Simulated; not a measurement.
System: GaN, space group F-43m (No. 216).

Structure:
```xyz
2
Lattice="0.0000 2.2893 2.2893 2.2893 0.0000 2.2893 2.2893 2.2893 0.0000" Properties=species:S:1:pos:R:3 pbc="T T T"
Ga    0.0000    0.0000    0.0000
N     3.4340    3.4340    3.4340
```

Computed with an electronic-structure code: optical phonons of an insulator on the approach to the zone centre along x, y and z with the field of polar modes, imaginary frequencies are negative; plane waves with PAW datasets. Level: PBE, no spin polarisation.

```json
{"setting": "wave cutoff", "value": "420 eV"}
{"setting": "k mesh", "value": "10×10×10"}
{"setting": "occupations", "value": "fixed"}
{"setting": "volume relative to the relaxed cell", "value": "1.02"}
```

Predict the polar optical modes, transverse and longitudinal, approaching the zone centre along x.

The transverse (TO, twofold) lines lie at 501.2 and the longitudinal (LO) ones at 673.9 cm⁻¹, the same along x, y and z by the cubic symmetry.

| at | frequency (cm⁻¹) | degeneracy | dipole strength ((D/Å)²/amu) |
| --- | --- | --- | --- |
| x | 501.2 | 2 | 28.8 |
| x | 673.9 | 1 | 14.4 |

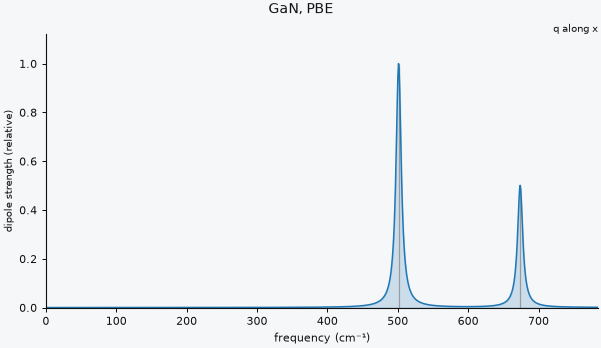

Lines are broadened by Lorentzians of 9 cm⁻¹ full width; the spectrum is scaled to its strongest line.

Caveats: response not fully shown to be converged on the k mesh.

The PBE phonon run behind this took 57 s of wall time on one thread of Arm Neoverse V1, with a peak memory of 0.6 GiB. Launch command: `dft run input.yaml --threads 1 --pin off --max-ram 3072MiB --backend cpu --events-out ev --progress --plain --runs-dir out`. The host was shared, so the time is rough. The program was a development build.
